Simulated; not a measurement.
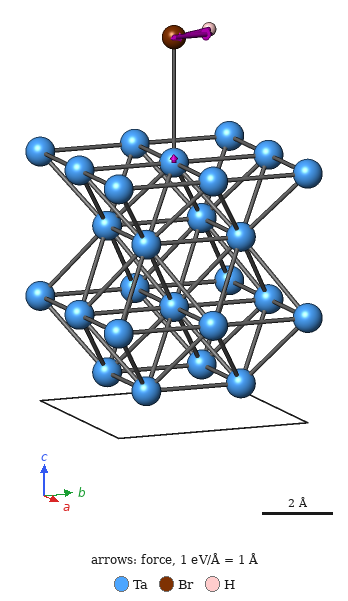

Starting geometry of a slab of composition Ta₁₆HBr (cut from the Fm-3m phase) with the computed forces as purple arrows. Style: ball-and-stick. Shown: the cell of the calculation, outlined in the plane, without the vacuum (origin shifted), slightly off an axis.

Case: 1 HBr a cell, flat, over a top Ta site. The slab is the (1 0 0) face of Ta with HBr on it. 8 atoms are held fixed.

The calculation used an electronic-structure code, DFT PBE+D3(BJ), scalar-relativistic, plane waves, PAW. Set-up: plane-wave cutoff 420 eV; k-point mesh 3 × 3 × 1; occupations gaussian; smearing width 0.1 eV; no spin polarisation; dipole correction; atoms relaxed in a fixed cell; force threshold 0.04 eV/Å; at most 100 steps.

### What follows when this structure is relaxed?

It isn't relaxed: the largest force vector, on Br atoms, is 1.68 eV/Å. The final displacements have little in common with the starting forces (cosine between the two patterns 0.15). Over 21 accepted moves (23 points after the start) the energy falls by 0.655 eV per cell of the calculation. Largest force component left free by the constraints: 1.5 eV/Å at the start, 0.039 eV/Å at the end. The line search rejected the trial step at point 12 of the run, counted from 0. 1 step only repeated the SCF at the same geometry. The forces were under the threshold at step 16 (counted from 0), but the run went on from there. The largest move is that of the Br atom, 1.17 Å at 35° to the normal (−c side). Largest moves by element: Br 1.17 Å, Ta 0.60 Å, H 0.53 Å. The cell stays as it was. Some distances before and after: Br–Ta 3.700 → 2.721 Å, Ta–Ta 4.182 → 3.349 Å, Ta–Ta 4.182 → 3.395 Å, Ta–Ta 2.912 → 3.553 Å. New near contacts form, among them: Ta–Ta (4.18 → 3.35 Å), Ta–Ta (4.18 → 3.40 Å). Cost: 7.6 min on 4 threads of Arm Neoverse V1 (shared host), peak memory 2.3 GiB.

Limits of the set-up: the periodic images lie only 5.9 Å apart, so the values are limited by the cell's size.
